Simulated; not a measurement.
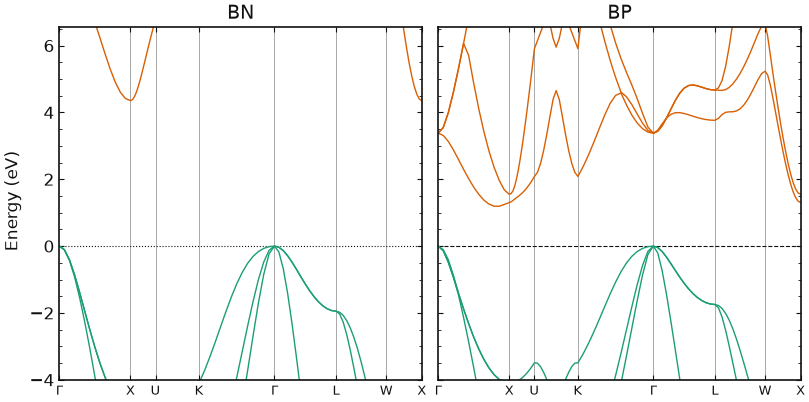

Band structures of two compounds with space group F-43m and 2 atoms in the cell that differ in one element, each in its own cell. Zero is the valence-band top, or the Fermi level for a metal. Method: DFT, LDA, all-electron LAPW, scalar-relativistic, no spin polarisation.

What does putting P in place of N do to the gap?

Gaps along the path: BN 4.35 eV (indirect), at 5.9 Å³ per atom; BP 1.19 eV (indirect), at 11.7 Å³ per atom. Going from N to the heavier P narrows the gap by 3.16 eV.

Time and hardware: of two timed runs behind this, the shorter took 6.9 s of wall time and the longer 19 s, on one thread of Arm Neoverse V1 or Intel Xeon Platinum 8488C (Sapphire Rapids). Shared hosts; development build.
